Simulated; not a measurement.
# Ti: a failed or faulty run and its cure

System: Ti (Cmme, 4 atoms in the cell).
Method of the first run: DFT, PBEsol, plane waves, PAW, no spin polarisation.

The structure derives from an entry of the Crystallography Open Database. Some settings of this run were made unusual or wrong on purpose. Text and figures count atoms from 1; the logs count them from 0 in places.

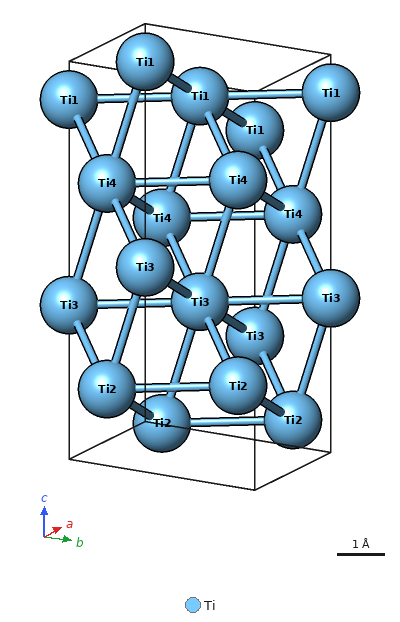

The structure (ball-and-stick view of the cell 2 times as large as that of the calculation, set on its symmetry axes, seen at an oblique angle; atoms are numbered from 1 in the order of the input). An atom can appear more than once, as a periodic image.

**The input, the first run**
```yaml
crystal:
  lattice:
    - [-1.641, 1.641, -1.641]
    - [-1.641, -1.641, 1.641]
    - [0.0, 6.3518679656, 6.3518679656]
  atoms:
    - { symbol: Ti, position: [0.0, 0.0, 0.9042221959] }
    - { symbol: Ti, position: [0.5, 0.5, 0.1291745994] }
    - { symbol: Ti, position: [0.0, 0.0, 0.3875237982] }
    - { symbol: Ti, position: [0.5, 0.5, 0.6458729971] }
basis:
  ecutwfc: "120 eV"
kpoints:
  mp_grid: { grid: [17, 17, 5] }
hamiltonian:
  xc: pbesol
scf:
  occupations: { method: gaussian, width: 0.15 }
  max_iter: 50
output:
  forces: true
  eigenvalues: true
  stress: true
```

Command:
```bash
dft run input.yaml --threads 2 --pin off --max-ram 5120MiB --backend cpu --events-out ev --progress --plain --runs-dir out
```

Hardware: 2 threads of Arm Neoverse V1, 24 GiB of memory available, shared host.

**Output, shortened to warnings, some set-up lines, iterations and results (the first run)**
```
Warning: basis.ecutwfc = 120 eV is below the records' recommended 420 eV, and the density's cutoff is lower with it unless basis.ecutrho_ratio is high enough to keep the records' density cutoff: compare with a run at a higher cutoff
Basis set: ecut = 120 eV, 211 PW (Γ), exchange–correlation on 24×24×72 points (8 copies of the dense FFT grid, shifted against one another)
Symmetry: 8 space group operations
k-points: 243 of 1445
Initial density: superposition of atomic densities (neutral atoms: chi_scale 0, normalization atom), corrected by the library's trained network
[...]
SCF iter   1: F=—  HF=-9742.109792 eV  |F-HF|=—  |Δ(HF+E_count)|=         —  Δρ=4.00e-1  dr2=7.17e1  ethr=1.77e-3  ⟨swp⟩=4.2  Hψ=27961  notcnv=0
SCF iter   2: F=—  HF=-9708.501263 eV  |F-HF|=—  |Δ(HF+E_count)|=    3.36e1  Δρ=2.37e-1  dr2=2.58e1  ethr=1.77e-3  ⟨swp⟩=3.0  Hψ=17523  notcnv=0  defer=45
SCF iter   3: F=—  HF=-9691.702019 eV  |F-HF|=—  |Δ(HF+E_count)|=    1.68e1  Δρ=1.49e-2  dr2=8.24e-2  ethr=1.77e-3  ⟨swp⟩=4.7  Hψ=19647  notcnv=0  defer=44
SCF iter   4: F=—  HF=-9691.795571 eV  |F-HF|=—  |Δ(HF+E_count)|=   9.36e-2  Δρ=4.23e-3  dr2=9.14e-3  ethr=1.72e-4  ⟨swp⟩=2.3  Hψ=11236  notcnv=0  defer=9
SCF iter   5: F=—  HF=-9691.795418 eV  |F-HF|=—  |Δ(HF+E_count)|=   1.53e-4  Δρ=1.12e-3  dr2=9.84e-4  ethr=1.90e-5  ⟨swp⟩=1.1  Hψ=7147  notcnv=0  defer=9
SCF iter   6: F=—  HF=-9691.795339 eV  |F-HF|=—  |Δ(HF+E_count)|=   7.81e-5  Δρ=1.99e-4  dr2=4.38e-5  ethr=2.05e-6  ⟨swp⟩=1.7  Hψ=7590  notcnv=0  defer=9
SCF iter   7: F=—  HF=-9691.796461 eV  |F-HF|=—  |Δ(HF+E_count)|=   1.12e-3  Δρ=4.88e-5  dr2=6.10e-6  ethr=9.13e-8  ⟨swp⟩=2.0  Hψ=8870  notcnv=0  defer=10
SCF iter   8: F=—  HF=-9691.796461 eV  |F-HF|=—  |Δ(HF+E_count)|=   5.11e-7  Δρ=1.43e-5  dr2=2.50e-7  ethr=1.27e-8  ⟨swp⟩=1.1  Hψ=7108  notcnv=0  defer=9
SCF iter   9: F=-9691.796461 eV  HF=-9691.796461 eV  |F-HF|=1.16e-9  |Δ(HF+E_count)|=   2.87e-8  Δρ=2.25e-6  dr2=2.50e-9  ethr=2.08e-10  ⟨swp⟩=6.9  Hψ=23873  notcnv=0
SCF 1 converged in 9 iterations: F = -9691.796461 eV  dr2 = 2.50e-9
SCF converged after 9 iterations
Free energy (F): -9691.796461 eV
Harris-Foulkes:  -9691.796461 eV  (|F-HF|=1.16e-9)
Internal energy: -9691.717732 eV  (E = F + TS)
E sigma→0 (E₀):  -9691.757096 eV
Entropy (-TS):   -0.078729 eV (-19.682 meV/atom)
Fermi energy:    14.411542 eV
--- Per-component energies (eV) ---
  E_band       = -773.852564
  E_kinetic    = 1187.902099
  E_local      = -2819.958463  (includes V_loc(G=0)·N_el)
  E_nonlocal   = -30.207302
  E_hartree    = 1021.994872
  E_xc         = -424.475979
  E_vxc        = -536.463218  (∫ρ·V_xc dr)
  E_paw        = -3998.138928  (= ΣΔE_a)
  E_vpaw       = -619.161371  (= ΣTr[D̂ρ^β])
  E_aug_tail   = 0.046775  (compensation charges beyond the density's cutoff)
  E_ewald      = -4629.438343
  E_core_change = 0.557537  (= ΣΔE_core)
  E_smearing   = -0.078729  (= −TS)
  E_closure    = -0.000000  (closes the sum)
  Σ components = -9691.796461   (vs F -9691.796461, Δ=0.00e0)
--- Forces (eV/Å), atoms counted from 1 ---
  atom   1  Ti     0.00000000    -3.23578731    -3.23578731
  atom   2  Ti     0.00000000     3.23578731     3.23578731
  atom   3  Ti     0.00000000    -0.24616137    -0.24616137
  atom   4  Ti     0.00000000     0.24616137     0.24616137
  max |Σ_I F_I| component: 0.00e0 eV/Å
--- Stress (GPa, compression-positive) ---
      -61.907544      -0.000000       0.000000
        0.000000     -63.015716      11.027473
       -0.000000      11.027473     -63.015716
  P = ⅓ Tr σ = -62.6463 GPa (-626.463 kbar)
```

### Diagnose this run and give a change of the input that cures it.

This input holds a deliberate fault: a cutoff far too low (`basis.ecutwfc`). The plane-wave basis is far from complete, so energies, forces and above all the stress are wrong. The run converged all the same; its numbers are those of the faulty input and shouldn't be used. Warnings of the run: the cutoff is below the recommended one.

A run of the same system that converges differs from this input as follows (lines with − go, lines with + come):
```diff
-  ecutwfc: "120 eV"
+  ecutwfc: 420
-  max_iter: 50
```

**Output, shortened to warnings, some set-up lines, iterations and results (the second run)**
```
Basis set: ecut = 420 eV, 1345 PW (Γ), exchange–correlation on 40×40×128 points (8 copies of the dense FFT grid, shifted against one another)
Symmetry: 8 space group operations
k-points: 243 of 1445
Initial density: superposition of atomic densities (neutral atoms: chi_scale 0, normalization atom), corrected by the library's trained network
[...]
SCF iter   1: F=—  HF=-9895.118338 eV  |F-HF|=—  |Δ(HF+E_count)|=         —  Δρ=6.92e-3  dr2=1.29e-1  ethr=1.77e-3  ⟨swp⟩=4.0  Hψ=26611  notcnv=0
SCF iter   2: F=—  HF=-9895.111960 eV  |F-HF|=—  |Δ(HF+E_count)|=   6.38e-3  Δρ=2.88e-3  dr2=2.11e-2  ethr=2.68e-4  ⟨swp⟩=1.0  Hψ=8991  notcnv=0
SCF iter   3: F=—  HF=-9895.111102 eV  |F-HF|=—  |Δ(HF+E_count)|=   8.59e-4  Δρ=5.64e-4  dr2=1.67e-4  ethr=4.40e-5  ⟨swp⟩=1.0  Hψ=7044  notcnv=0
SCF iter   4: F=—  HF=-9895.111110 eV  |F-HF|=—  |Δ(HF+E_count)|=   8.27e-6  Δρ=1.19e-4  dr2=1.09e-5  ethr=3.47e-7  ⟨swp⟩=1.9  Hψ=8567  notcnv=0
SCF iter   5: F=—  HF=-9895.111067 eV  |F-HF|=—  |Δ(HF+E_count)|=   4.26e-5  Δρ=1.91e-5  dr2=1.69e-7  ethr=2.26e-8  ⟨swp⟩=2.0  Hψ=8774  notcnv=0
SCF iter   6: F=-9895.111067 eV  HF=-9895.111067 eV  |F-HF|=2.75e-9  |Δ(HF+E_count)|=   6.58e-8  Δρ=3.48e-6  dr2=7.63e-9  ethr=2.08e-10  ⟨swp⟩=6.2  Hψ=26284  notcnv=0
SCF 1 converged in 6 iterations: F = -9895.111067 eV  dr2 = 7.63e-9
SCF converged after 6 iterations
Free energy (F): -9895.111067 eV
Harris-Foulkes:  -9895.111067 eV  (|F-HF|=2.75e-9)
Internal energy: -9895.009866 eV  (E = F + TS)
E sigma→0 (E₀):  -9895.060467 eV
Entropy (-TS):   -0.101201 eV (-25.300 meV/atom)
Fermi energy:    13.224508 eV
--- Per-component energies (eV) ---
  E_band       = -615.659945
  E_kinetic    = 1091.560956
  E_local      = -3261.456941  (includes V_loc(G=0)·N_el)
  E_nonlocal   = 39.129947
  E_hartree    = 1342.399411
  E_xc         = -386.814450
  E_vxc        = -486.051850  (∫ρ·V_xc dr)
  E_paw        = -4090.948454  (= ΣΔE_a)
  E_vpaw       = -683.643368  (= ΣTr[D̂ρ^β])
  E_aug_tail   = 0.000470  (compensation charges beyond the density's cutoff)
  E_ewald      = -4629.438343
  E_core_change = 0.557537  (= ΣΔE_core)
  E_smearing   = -0.101201  (= −TS)
  E_closure    = 0.000000  (closes the sum)
  Σ components = -9895.111067   (vs F -9895.111067, Δ=0.00e0)
--- Forces (eV/Å), atoms counted from 1 ---
  atom   1  Ti     0.00000000    -0.47448517    -0.47448517
  atom   2  Ti     0.00000000     0.47448517     0.47448517
  atom   3  Ti     0.00000000     0.11118343     0.11118343
  atom   4  Ti     0.00000000    -0.11118343    -0.11118343
  max |Σ_I F_I| component: 5.55e-17 eV/Å
--- Stress (GPa, compression-positive) ---
       -2.469648      -0.000000       0.000000
       -0.000000      -3.299602       1.433939
        0.000000       1.433939      -3.299602
  P = ⅓ Tr σ = -3.0230 GPa (-30.230 kbar)
```

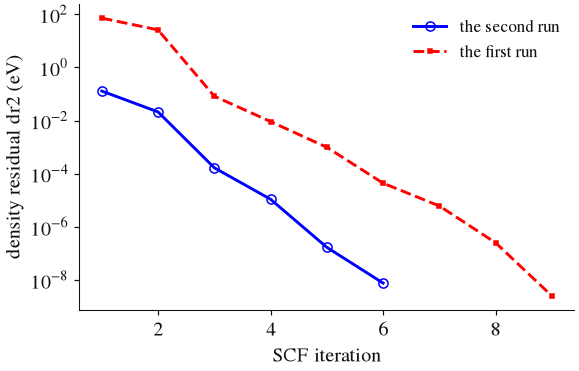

Convergence of the two runs: density residual dr2 against the SCF iteration. The second run takes 6 iterations in all, and the first run takes 9.

**The two runs side by side**

```csv
quantity,the first run,the second run
outcome,converged,converged
free energy per atom (eV),−2422.9491,−2473.7778
"energy per atom, smearing taken to zero (eV)",−2422.9393,−2473.7651
gap on the mesh (eV),0.00,0.00
pressure (GPa),−62.65,−3.02
largest force (eV/Å),4.576,0.671
SCF iterations,9,6
irreducible k-points,243,243
plane waves at Γ,211,1345
wall time (shared host),3.7 s,11 s
```

The free energy of the second run is 50828.7 meV per atom lower, which comes mainly from the change of cutoff or grids; a solver setting shouldn't move a converged energy. The pressure goes from −62.65 to −3.02 GPa. The largest force goes from 4.576 to 0.671 eV/Å. More plane waves can only lower the energy of a fixed Hamiltonian, so the higher cutoff gives the lower value. The lower cutoff gives the lower pressure, as an incomplete plane-wave basis does (Pulay stress). The SCF takes 6 iterations against 9. The plane waves at Γ go from 211 to 1345. On the same kind of shared host the second run took about 2.9 times as long.
